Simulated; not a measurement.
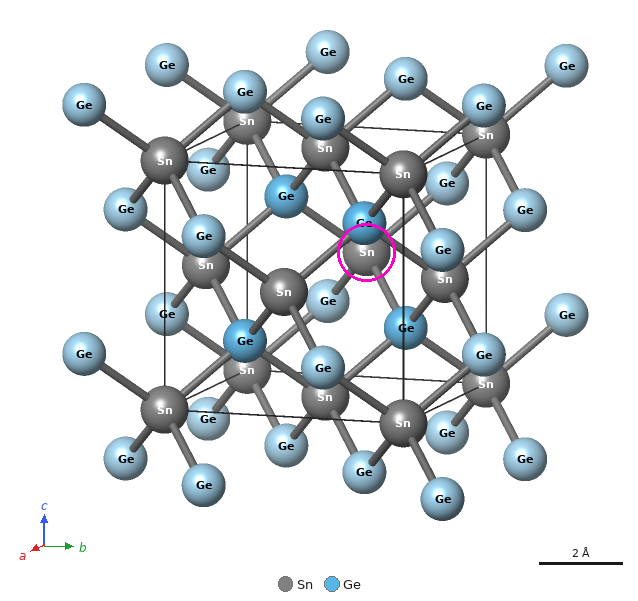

Shown here is a ball-and-stick view of the crystal, taken slightly off an axis. The frame is the drawn cell (a repeat of the simulation cell); atoms at its boundary are shown with their periodic copies. Every bond is drawn to its end, so some atoms lie outside the box, in fainter colours.

The lattice constants are a = 6.121 Å, b = 6.121 Å, c = 6.117 Å, α = 90.00°, β = 90.00°, γ = 90.00°.

> What composition does the cell have?

SnGe. The cell holds 4 Sn, 4 Ge, counting shared atoms by their share.

> One atom is circled. What is it, and what surrounds it?

It is a tin atom, bonded to four Ge in a tetrahedral arrangement at about 2.6 Å.

> Give the coordination environment of Ge.

Each Ge has four Sn in a tetrahedral arrangement at about 2.6 Å.

> What is the topology of the bonding, in broad terms?

The bonds build a three-dimensional framework.

Provenance: a structure listed in the Materials Project, with elements exchanged, so it need not be a known form of the compound. The geometry was optimised with DFT PBEsol, scalar-relativistic, plane waves, PAW.

Time and hardware: the PBEsol cell relaxation behind this (4 atoms in its input) took 2.3 min (wall time) on one thread of Arm Neoverse V1, with a peak memory of 0.56 GiB. Command: `dft run input.yaml --threads 1 --pin off --max-ram 2560MiB --backend cpu --events-out ev --progress --plain --runs-dir out`. The host was shared with other jobs. The program was a development build.
